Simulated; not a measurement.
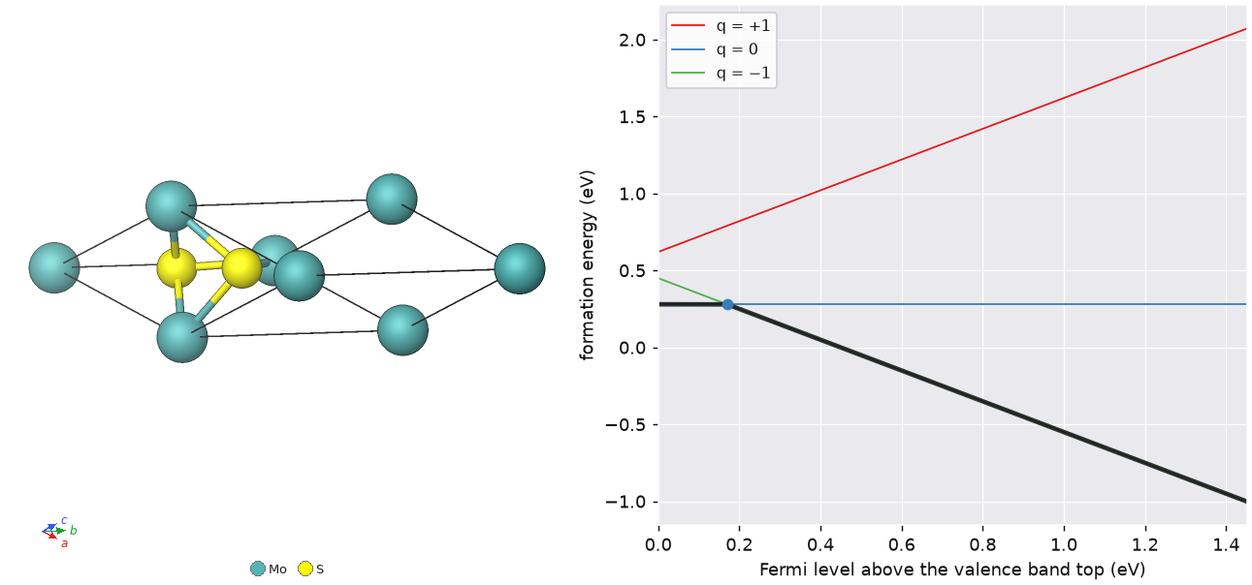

Method: charge states of a point defect in a periodic supercell, each relaxed, energies over the elements' standard states with the Fermi level at the host's valence band top, point-charge and potential alignment terms added, no band filling term, levels over that top; plane waves with PAW datasets; energies extrapolated to zero smearing. Level: PBE, allowed.

host atoms in supercell 39; wave cutoff 420 eV; k mesh 2×2×2; occupations Gaussian; smearing width 0.01 eV; k shift (0.5, 0.5, 0.5) (mesh steps); start displacement 0.05 Å; defect kind substitution; removed element Mo; added element V; defect place (0.9998, 0.9998, 0.9998) (fraction of the host cell vector); host gap 1.452 eV; static dielectric xx yy zz (12.87, 12.87, 3.27).

Cell as given: a = 7.662 Å, b = 7.662 Å, c = 7.662 Å, α = 23.99°, β = 23.99°, γ = 23.99°; 3 atoms.

Figure. Formation energy of each charge state against the Fermi level for substitution (removed Mo, added V) in MoS₂. The thick line follows the lowest charge state; the axis spans the host's computed gap. The cell is drawn beside the plot.

The stable charge changes at 0.17 eV (0/−1) above the valence band top. Of the charges run, the lowest is 0 at the valence band top, −1 at mid-gap and −1 at the conduction band bottom, 1.45 eV higher. With the Fermi level at mid-gap the formation energy is −0.3 eV against the elements' standard states.

Limits of the calculation: a crossing between the sampled k points may be missed; another magnetic order may lie lower; charged cell in a neutralising background; coarse k mesh; random start near the defect, other minima possible; small supercell; starting moments lost.

Wall-clock times with 39 atoms in the input: PBE single point, 65 s on 4 threads of AMD EPYC (Zen 3); PBE relaxation (3 runs), 3.4 to 3.6 min each on 4 threads of Intel Xeon Platinum 8488C (Sapphire Rapids). Launch command: `dft run input.yaml --threads 4 --pin off --max-ram 10240MiB --backend cpu --events-out ev --progress --plain --runs-dir out`. This isn't a like-for-like benchmark. The machines were shared, so the times are rough. The program was a development build.
